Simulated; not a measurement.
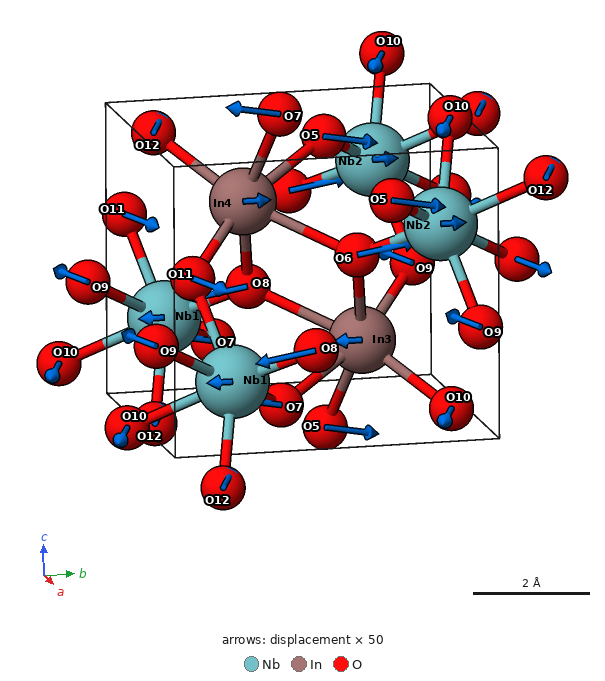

This is a relaxation of crystalline NbInO4 (set up in P2/c). The starting structure is drawn; blue arrows show the displacements (the part carried along by the change of the cell is left out), magnified 50 times.

The picture is a ball-and-stick view of the cell of the calculation, seen from a free direction.

These are results of DFT PBE, scalar-relativistic, plane waves, PAW, not measurements. Settings: plane-wave cutoff 420 eV; k-point mesh 6 × 4 × 6; occupations gaussian; smearing width 0.02 eV; no spin polarisation; cell and atoms relaxed; force threshold 0.01 eV/Å; at most 80 steps.

> Which element moves most?

Oxygen: up to 0.022 Å, against 0.010 Å for indium.

> What happened in the run?

The largest moves relative to the cell, 0.022 Å, are those of O5, O6, O7 and O8. O6 goes along [1 3 1]. By element the largest moves are O 0.022 Å, In 0.010 Å, Nb 0.010 Å. The drawn cell changes as follows: a 4.835 → 4.896 Å (+1.3 %), b 5.771 → 5.874 Å (+1.8 %), c 5.144 → 5.199 Å (+1.1 %); the volume changes by +4.2 %. Among the contacts that change: In3–O10 2.099 → 2.142 Å, In3–O7 2.234 → 2.278 Å, In3–O5 2.151 → 2.178 Å, Nb1–O10 2.146 → 2.169 Å. The space group stays P2/c (No. 13). Over 5 accepted moves (8 points after the start) the energy falls by 11.5 meV per atom. The largest force component goes from 0.15 to 0.0034 eV/Å. Pressure: 7.38 GPa at the start and 0.03 GPa at the end. The line search rejected the trial step at point 4 of the run, counted from 0. At 2 points the geometry stayed and the basis and grid were re-selected for the new cell (energy shift of 2.5 meV per atom at most each time). The run took 46 s on 4 threads of AMD EPYC 9R14 (Zen 4), with other jobs on the host, peak memory 0.88 GiB.
